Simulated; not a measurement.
**Run report: C35H8, geometry relaxation (part 3 of 3)**

C35H8 (slab, 43 atoms in the cell); DFT PBE+D3(BJ), scalar-relativistic, plane waves, PAW, no spin polarisation; cutoff 420 eV, 2×2×1 k-mesh, Gaussian smearing of 0.05 eV. The structure derives from an entry of the Crystallography Open Database. The input holds or restrains some coordinates. It belongs to a series of runs on one base structure; here: 1 propane a cell, upright, over a top C site.

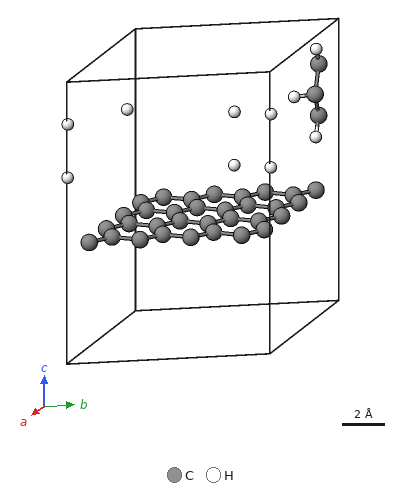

The geometry at step 2 of the log (ball-and-stick view of the cell of the calculation, with the vacuum cut short, seen slightly off an axis; bonded neighbours outside the cell are drawn too).

**Output, continued**
```
  k-point 2: bands = ["-21.5015", "-21.4995", "-20.7688", "-20.7676", "-19.3272", "-19.3258", "-19.3255", "-19.3252", "-18.6184", "-18.6175", "-17.3249", "-17.2598", "-17.2590", "-17.2578", "-17.2575", "-15.6791", "-15.6779", "-14.8058", "-14.8032", "-14.7514", "-14.3642", "-14.3641", "-14.3637", "-14.3631", "-13.0568", "-13.0562", "-12.3062", "-12.0937", "-12.0934", "-11.3640", "-11.3638", "-11.3635", "-11.3633", "-9.7857", "-9.7855", "-9.7843", "-9.7836", "-9.5482", "-9.5255", "-9.1559", "-9.0161", "-9.0156", "-9.0153", "-9.0153", "-8.7718", "-8.6585", "-8.5737", "-8.5733", "-8.5485", "-8.4116", "-8.4103", "-7.6987", "-7.4951", "-7.4949", "-7.1879", "-7.0144", "-6.9973", "-6.9951", "-6.9849", "-6.7695", "-6.7674", "-6.3039", "-6.2598", "-6.1060", "-6.0896", "-6.0886", "-6.0592", "-5.7919", "-4.9072", "-4.9042", "-4.9015", "-4.8916", "-3.3623", "-3.3605", "-1.3896", "-1.3879", "-0.1079", "-0.1060", "-0.1029", "-0.1008", "1.2564", "1.2910", "1.4505", "1.4545", "1.7773", "1.8868", "2.1499", "2.1726", "2.3483", "2.3991", "2.7711", "2.8515", "2.8579", "2.8603", "2.8610", "2.8687", "2.9797", "3.0009", "3.1029", "3.2779", "3.3294", "3.3750", "3.6296", "3.9387", "3.9632", "4.1085", "4.1604", "4.2163", "4.3023", "4.4104", "4.4532", "4.4975", "4.5913", "4.7412", "4.8492", "4.8536", "4.9172"]
  k-point 3: bands = ["-21.5013", "-21.4996", "-20.7688", "-20.7676", "-19.3272", "-19.3259", "-19.3255", "-19.3253", "-18.6181", "-18.6177", "-17.3247", "-17.2596", "-17.2592", "-17.2580", "-17.2576", "-15.6789", "-15.6779", "-14.8043", "-14.8031", "-14.7533", "-14.3644", "-14.3639", "-14.3636", "-14.3630", "-13.0568", "-13.0562", "-12.3063", "-12.0937", "-12.0933", "-11.3642", "-11.3637", "-11.3636", "-11.3633", "-9.7856", "-9.7856", "-9.7840", "-9.7839", "-9.5479", "-9.5260", "-9.1553", "-9.0157", "-9.0157", "-9.0154", "-9.0151", "-8.7718", "-8.6590", "-8.5737", "-8.5733", "-8.5488", "-8.4116", "-8.4104", "-7.6977", "-7.4952", "-7.4949", "-7.1896", "-7.0142", "-6.9966", "-6.9951", "-6.9846", "-6.7690", "-6.7676", "-6.3049", "-6.2583", "-6.1048", "-6.0897", "-6.0884", "-6.0616", "-5.7911", "-4.9049", "-4.9031", "-4.9018", "-4.8959", "-3.3616", "-3.3600", "-1.3919", "-1.3875", "-0.1067", "-0.1051", "-0.1024", "-0.1013", "1.2666", "1.3010", "1.4492", "1.4542", "1.7764", "1.8973", "2.1538", "2.1922", "2.3535", "2.3758", "2.7771", "2.8529", "2.8566", "2.8594", "2.8614", "2.8666", "2.9654", "2.9937", "3.0934", "3.2731", "3.3315", "3.3643", "3.5764", "3.9301", "3.9485", "4.0668", "4.1022", "4.1953", "4.2771", "4.4551", "4.4832", "4.5426", "4.6093", "4.7363", "4.7940", "4.8696", "4.9208"]
--- Relaxed structure (3 steps of the walk, 3 accepted, 0 SCFs on fresh bases) ---
  F+E_penalty+E_count = -8915.39202681 eV   max|allowed force component| = 1.381e-2 eV/Å
  atoms:
    - { symbol: C, position: [0.41666666669999997, 0.3333333333, 0.3585046948] }
    - { symbol: C, position: [0.4166837169812396, 0.583343819529199, 0.3582715416816436] }
    - { symbol: C, position: [0.4166876204383944, 0.8333444424251278, 0.3578977776416149] }
    - { symbol: C, position: [0.4166785849595403, 0.0833405682297772, 0.3578715550858329] }
    - { symbol: C, position: [0.6666827868807395, 0.3333456011668793, 0.3582911410814796] }
    - { symbol: C, position: [0.666695649577481, 0.583356464278728, 0.358060813809938] }
    - { symbol: C, position: [0.6667044693471444, 0.8333468268575668, 0.3578371336817991] }
    - { symbol: C, position: [0.666688115796426, 0.08333951295267028, 0.3580790276927137] }
    - { symbol: C, position: [0.9166819795098645, 0.33334099858933014, 0.3580778394389229] }
    - { symbol: C, position: [0.9166830854794836, 0.5833614323913932, 0.3576241368913828] }
    - { symbol: C, position: [0.9166785446310686, 0.8333446045842827, 0.3567475412505552] }
    - { symbol: C, position: [0.9166909181575318, 0.08332502088720728, 0.3575960972804168] }
    - { symbol: C, position: [0.16667372978713638, 0.3333275095131909, 0.3581089014845431] }
    - { symbol: C, position: [0.16667867520629742, 0.5833462975994443, 0.3579202580863735] }
    - { symbol: C, position: [0.16667311315900962, 0.8333497702975836, 0.35693606644652104] }
    - { symbol: C, position: [0.1666711778784599, 0.08333119819940014, 0.3570939281420787] }
    - { symbol: C, position: [0.3333223112414003, 0.16665699746109208, 0.35787587361948076] }
    - { symbol: C, position: [0.3333399366033837, 0.41667168593171106, 0.35839978303812414] }
    - { symbol: C, position: [0.3333481679707152, 0.6666783135794044, 0.3580293414570724] }
    - { symbol: C, position: [0.3333433128237316, 0.9166744732963514, 0.3575280925042228] }
    - { symbol: C, position: [0.5833505836691911, 0.1666741333384414, 0.35817932821089526] }
    - { symbol: C, position: [0.5833477376793234, 0.4166804548380463, 0.3584560803010361] }
    - { symbol: C, position: [0.5833595228714796, 0.6666842704048657, 0.35809232360867865] }
    - { symbol: C, position: [0.5833599888730054, 0.9166736253422847, 0.35801290013856757] }
    - { symbol: C, position: [0.8333593113721307, 0.16666488871763888, 0.35800239198062284] }
    - { symbol: C, position: [0.8333531968674579, 0.4166881313960792, 0.35806827952121595] }
    - { symbol: C, position: [0.8333671563589633, 0.6667154019845771, 0.3573947972087253] }
    - { symbol: C, position: [0.8333704505614608, 0.9166613356898553, 0.3573201419587983] }
    - { symbol: C, position: [0.08334850508690643, 0.16665698172692212, 0.3575775873169809] }
    - { symbol: C, position: [0.08334687425577489, 0.41667364067318197, 0.3580970327193616] }
    - { symbol: C, position: [0.08334532543058115, 0.6666854269241471, 0.3574467530224625] }
    - { symbol: C, position: [0.08332998104360301, 0.9166727030309949, 0.35646126804126077] }
    - { symbol: C, position: [0.010813115588646005, 0.9063689374673749, 0.6288222791730699] }
    - { symbol: C, position: [0.10381683522450141, 0.9192718699883687, 0.5722407196913829] }
    - { symbol: C, position: [0.013865307854994346, 0.9054140894865592, 0.5147043632965481] }
    - { symbol: H, position: [0.07737167450413374, 0.9164399987806879, 0.6696812028545103] }
    - { symbol: H, position: [-0.02031935621893799, 0.9989908762044086, 0.6301816535214212] }
    - { symbol: H, position: [-0.09901076570420453, 0.7933166353759387, 0.6305097278909093] }
    - { symbol: H, position: [0.13679671488708628, 0.8277627659824911, 0.5726812688089614] }
    - { symbol: H, position: [0.21473649386798804, 1.0317578721609122, 0.5722975390260809] }
    - { symbol: H, position: [0.08324642976425284, 0.9148283075155921, 0.4749018359085162] }
    - { symbol: H, position: [-0.09583012282907749, 0.7923227458606228, 0.5122865240534829] }
    - { symbol: H, position: [-0.017026943574977083, 0.9980923714415973, 0.5117796247157582] }
```

**Trajectory as extended XYZ (Å, eV, eV/Å), 3 frames, from step=1 to step=3**
```
43
Lattice="9.8602 0.0000 0.0000 -4.9301 8.5392 0.0000 0.0000 0.0000 22.3149" Properties=species:S:1:pos:R:3:forces:R:3 step=1 energy=-8915.33559
C     2.4651    2.8464    8.0000   -0.0001   0.0013   0.0305
C     1.2325    4.9812    8.0000   -0.0002   0.0000   0.0283
C     0.0000    7.1160    8.0000    0.0014   0.0004   0.0297
C     3.6976    0.7116    8.0000    0.0020  -0.0001   0.0360
C     4.9301    2.8464    8.0000    0.0001  -0.0005   0.0280
C     3.6976    4.9812    8.0000    0.0021   0.0026   0.0329
C     2.4651    7.1160    8.0000    0.0051   0.0020   0.0320
C     6.1626    0.7116    8.0000   -0.0010  -0.0009   0.0289
C     7.3951    2.8464    8.0000    0.0005   0.0006   0.0288
C     6.1626    4.9812    8.0000   -0.0011   0.0025   0.0394
C     4.9301    7.1160    8.0000   -0.0125  -0.0055  -0.0457
C     8.6277    0.7116    8.0000    0.0036  -0.0027   0.0376
C     0.0000    2.8464    8.0000    0.0007  -0.0038   0.0302
C    -1.2325    4.9812    8.0000   -0.0011   0.0008   0.0293
C    -2.4651    7.1160    8.0000   -0.0056   0.0033  -0.0061
C     1.2325    0.7116    8.0000    0.0002   0.0015  -0.0185
C     2.4651    1.4232    8.0016   -0.0121  -0.0068  -0.0194
C     1.2325    3.5580    8.0016    0.0002  -0.0007  -0.0255
C     0.0000    5.6928    8.0016   -0.0002   0.0006  -0.0263
C    -1.2325    7.8276    8.0016   -0.0023  -0.0007  -0.0178
C     4.9301    1.4232    8.0016    0.0006  -0.0007  -0.0257
C     3.6976    3.5580    8.0016   -0.0010   0.0002  -0.0253
C     2.4651    5.6928    8.0016    0.0018   0.0030  -0.0221
C     1.2325    7.8276    8.0016    0.0009  -0.0007  -0.0252
C     7.3951    1.4232    8.0016    0.0042  -0.0026  -0.0240
C     6.1626    3.5580    8.0016    0.0004   0.0018  -0.0251
C     4.9301    5.6928    8.0016    0.0003   0.0281  -0.0245
C     3.6976    7.8276    8.0016    0.0226  -0.0118  -0.0232
C     0.0000    1.4232    8.0016    0.0063  -0.0083  -0.0169
C    -1.2325    3.5580    8.0016   -0.0007  -0.0002  -0.0258
C    -2.4651    5.6928    8.0016   -0.0027   0.0019  -0.0140
C    -3.6976    7.8276    8.0016   -0.0067  -0.0008  -0.1735
C    -4.3462    7.7413   13.8479    0.1758   0.0237   0.3048
C    -3.4930    7.8548   12.5883   -0.0283  -0.0046  -0.0043
C    -4.3462    7.7413   11.3287    0.2395   0.0276  -0.2498
H    -3.6976    7.8276   14.7449   -0.3814  -0.0507  -0.1538
H    -5.1023    8.5548   13.8764    0.1859  -0.3425   0.0720
H    -4.8633    6.7584   13.8764    0.0902   0.3795   0.0717
H    -2.7299    7.0469   12.5883   -0.1113   0.3465  -0.0077
H    -2.9675    8.8340   12.5883   -0.0156  -0.3603  -0.0068
H    -3.6976    7.8276   10.4316   -0.4278  -0.0595   0.3300
H    -4.8633    6.7584   11.3001    0.0881   0.3720  -0.0899
H    -5.1023    8.5548   11.3001    0.1791  -0.3356  -0.0928
43
Lattice="9.8602 0.0000 0.0000 -4.9301 8.5392 0.0000 0.0000 0.0000 22.3149" Properties=species:S:1:pos:R:3:forces:R:3 step=2 energy=-8915.38886
C     2.4651    2.8464    8.0000    0.0015  -0.0020  -0.1050
C     1.2326    4.9813    7.9900   -0.0005   0.0009  -0.0145
C     0.0002    7.1161    7.9810   -0.0016  -0.0004  -0.0102
C     3.6977    0.7117    7.9800   -0.0011  -0.0009  -0.0083
C     4.9302    2.8465    7.9895    0.0004   0.0002   0.0014
C     3.6977    4.9814    7.9841    0.0032   0.0023  -0.0083
C     2.4654    7.1161    7.9789    0.0029   0.0009  -0.0093
C     6.1628    0.7117    7.9846    0.0000  -0.0001   0.0001
C     7.3953    2.8465    7.9846    0.0001   0.0001  -0.0034
C     6.1627    4.9814    7.9740   -0.0005   0.0016  -0.0162
C     4.9302    7.1161    7.9468   -0.0013  -0.0011   0.0178
C     8.6280    0.7115    7.9729    0.0008  -0.0009  -0.0109
C     0.0001    2.8464    7.9856    0.0006  -0.0028  -0.0074
C    -1.2325    4.9813    7.9814   -0.0014   0.0020  -0.0112
C    -2.4650    7.1161    7.9543   -0.0015   0.0007  -0.0068
C     1.2326    0.7116    7.9570    0.0018  -0.0002   0.0052
C     2.4650    1.4231    7.9798   -0.0028   0.0005   0.0085
C     1.2326    3.5580    7.9922    0.0008  -0.0005   0.0263
C     0.0001    5.6929    7.9828    0.0003  -0.0006   0.0142
C    -1.2325    7.8277    7.9712   -0.0002   0.0006  -0.0032
C     4.9302    1.4233    7.9874    0.0001   0.0000   0.0025
C     3.6976    3.5581    7.9936    0.0005   0.0005   0.0250
C     2.4652    5.6929    7.9843   -0.0002  -0.0002   0.0116
C     1.2328    7.8276    7.9828    0.0001   0.0003   0.0107
C     7.3954    1.4232    7.9829    0.0004  -0.0005   0.0024
C     6.1627    3.5582    7.9843   -0.0006   0.0006   0.0043
C     4.9302    5.6932    7.9666   -0.0008  -0.0010  -0.0027
C     3.6980    7.8275    7.9649   -0.0006   0.0002  -0.0054
C     0.0002    1.4231    7.9719    0.0002   0.0006  -0.0047
C    -1.2324    3.5581    7.9844    0.0000   0.0001   0.0135
C    -2.4650    5.6930    7.9690    0.0006  -0.0013  -0.0015
C    -3.6976    7.8276    7.9362    0.0015   0.0031   0.0658
C    -4.3508    7.7411   14.0125   -0.0218  -0.0011   0.0222
C    -3.5083    7.8515   12.7422    0.0922   0.0090   0.0057
C    -4.3333    7.7360   11.4618   -0.0333  -0.0013  -0.0185
H    -3.7350    7.8259   14.9230   -0.0755  -0.0099  -0.1100
H    -5.1134    8.5367   14.0445    0.0453  -0.0804   0.0242
H    -4.8760    6.7724   14.0484    0.0224   0.0890   0.0233
H    -2.7335    7.0647   12.7447   -0.0418   0.0842   0.0102
H    -2.9698    8.8154   12.7397   -0.0177  -0.0890   0.0108
H    -3.6957    7.8179   10.5706   -0.0544  -0.0079   0.0605
H    -4.8569    6.7666   11.4104    0.0267   0.0927  -0.0045
H    -5.0944    8.5325   11.4031    0.0554  -0.0881  -0.0039
43
Lattice="9.8602 0.0000 0.0000 -4.9301 8.5392 0.0000 0.0000 0.0000 22.3149" Properties=species:S:1:pos:R:3:forces:R:3 step=3 energy=-8915.39203
C     2.4651    2.8464    8.0000    0.0023  -0.0004  -0.0349
C     1.2326    4.9813    7.9948   -0.0002   0.0006   0.0073
C     0.0002    7.1161    7.9865   -0.0009   0.0000   0.0014
C     3.6977    0.7117    7.9859   -0.0004  -0.0006  -0.0015
C     4.9302    2.8465    7.9952    0.0001   0.0001  -0.0013
C     3.6977    4.9814    7.9901    0.0018   0.0012   0.0010
C     2.4654    7.1161    7.9851    0.0013   0.0005   0.0003
C     6.1628    0.7117    7.9905   -0.0001   0.0000  -0.0022
C     7.3953    2.8465    7.9905    0.0001   0.0001   0.0000
C     6.1626    4.9814    7.9803   -0.0001   0.0007   0.0006
C     4.9302    7.1161    7.9608   -0.0003  -0.0006   0.0086
C     8.6280    0.7115    7.9797    0.0001  -0.0002  -0.0012
C     0.0001    2.8463    7.9912    0.0001  -0.0015   0.0014
C    -1.2325    4.9813    7.9870   -0.0011   0.0010   0.0020
C    -2.4651    7.1161    7.9650   -0.0014   0.0008   0.0091
C     1.2326    0.7116    7.9685    0.0010  -0.0011   0.0082
C     2.4650    1.4231    7.9860   -0.0013   0.0015  -0.0048
C     1.2326    3.5580    7.9977    0.0010  -0.0004  -0.0110
C     0.0001    5.6929    7.9894    0.0004  -0.0004  -0.0035
C    -1.2325    7.8277    7.9782   -0.0002   0.0002   0.0015
C     4.9302    1.4233    7.9927   -0.0001   0.0000   0.0037
C     3.6976    3.5581    7.9989   -0.0005   0.0000  -0.0105
C     2.4652    5.6929    7.9908   -0.0004  -0.0005  -0.0026
C     1.2328    7.8276    7.9890   -0.0001   0.0001  -0.0032
C     7.3954    1.4232    7.9888    0.0001  -0.0001   0.0013
C     6.1627    3.5582    7.9903   -0.0003   0.0003   0.0014
C     4.9302    5.6932    7.9752   -0.0006  -0.0011   0.0047
C     3.6980    7.8275    7.9736   -0.0006   0.0001   0.0050
C     0.0002    1.4231    7.9793    0.0003   0.0007   0.0035
C    -1.2324    3.5581    7.9909    0.0001   0.0001  -0.0034
C    -2.4650    5.6929    7.9764    0.0005  -0.0006  -0.0014
C    -3.6976    7.8276    7.9544    0.0019   0.0023   0.0040
C    -4.3619    7.7396   14.0321    0.0058   0.0014  -0.0062
C    -3.5084    7.8498   12.7695   -0.0138  -0.0031   0.0019
C    -4.3271    7.7315   11.4856    0.0073   0.0015   0.0036
H    -3.7552    7.8256   14.9439   -0.0013   0.0002  -0.0036
H    -5.1255    8.5306   14.0624    0.0005  -0.0005  -0.0017
H    -4.8874    6.7743   14.0698    0.0003   0.0002  -0.0012
H    -2.7321    7.0684   12.7793   -0.0075   0.0023   0.0068
H    -2.9693    8.8104   12.7708   -0.0064  -0.0024   0.0061
H    -3.6894    7.8119   10.5974    0.0045  -0.0005  -0.0038
H    -4.8511    6.7658   11.4316    0.0032   0.0003   0.0071
H    -5.0886    8.5229   11.4203    0.0050  -0.0022   0.0067
```

**Summary**

| quantity | value |
| --- | --- |
| outcome | converged under the restraints of the input |
| electrons treated | 148 |
| free energy | −8915.3920 eV |
| vacuum level above the Fermi level, top face | 4.30 eV |
| vacuum level above the Fermi level, bottom face | 4.28 eV |
| Fermi energy | −2.376 eV |
| gap on the k-point mesh | 1.97 eV |
| final volume | 1878.87 Å³ |
| vacuum level above the Fermi level (upper face) | 4.30 eV |
| largest force (length of the vector) at the end, held atoms and coordinates included | 0.035 eV/Å |
| hardware | 4 threads of Intel Xeon (Granite Rapids), 32 GiB of memory available, shared host |
| wall time | 31 s (CPU time 2 min) |
| peak memory | 4.3 GiB |

The program warns: the exchange-correlation potential is rough where the density is thin.
